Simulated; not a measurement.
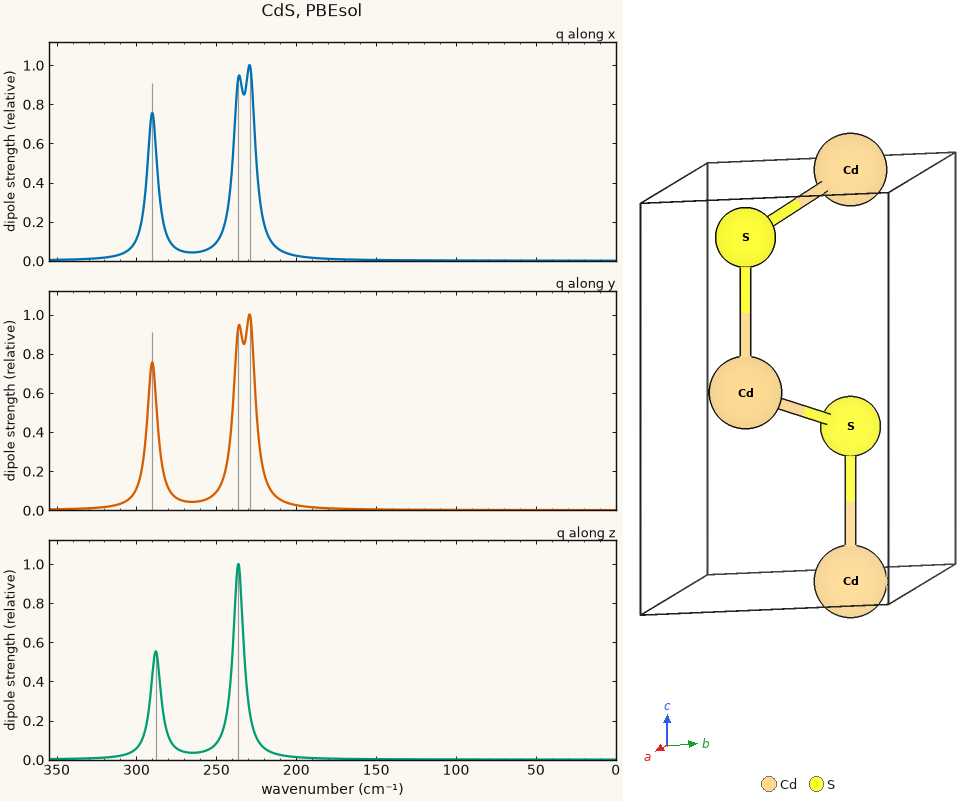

The picture above shows the polar optical modes, transverse and longitudinal, for each direction of approach to the zone centre for CdS, space group P6_3mc (No. 186). Lines are broadened by Lorentzians of 8 cm⁻¹ full width; each panel is scaled to its strongest line. The conventional cell is drawn beside the plot.

Starting cell:
```yaml
crystal:
  lattice:
    - [4.12445, 0.00000, 0.00000]
    - [-2.06223, 3.57188, 0.00000]
    - [0.00000, 0.00000, 6.70812]
  atoms:
    - { symbol: Cd, position: [0.33333, 0.66667, 0.99920] }
    - { symbol: Cd, position: [0.66667, 0.33333, 0.49920] }
    - { symbol: S, position: [0.33333, 0.66667, 0.37580] }
    - { symbol: S, position: [0.66667, 0.33333, 0.87580] }
```

Calculation: optical phonons of an insulator on the approach to the zone centre along x, y and z with the field of polar modes, imaginary frequencies are negative; plane waves with PAW datasets. Level: PBEsol, no spin polarisation.

```
    setting   value
wave cutoff  420 eV
     k mesh   6×6×4
occupations   fixed
   pressure   0 GPa
```

> Where do the polar lines stronger than 2 % of the strongest lie for each direction?

Along x the polar lines lie at 228.8, 236.2, 290.1 cm⁻¹; along y the polar lines lie at 228.8, 236.2, 290.1 cm⁻¹; along z the polar lines lie at 236.2, 287.9 cm⁻¹.

Keep in mind: response not fully shown to be converged on the k mesh.

Timing: the PBEsol phonon run behind this took 29 min of wall time on one thread of Arm Neoverse V1, with a peak memory of 1.9 GiB. Command: `dft run input.yaml --threads 1 --pin off --max-ram 4096MiB --backend cpu --events-out ev --progress --plain --runs-dir out`. The host was shared with other jobs. The program was a development build.
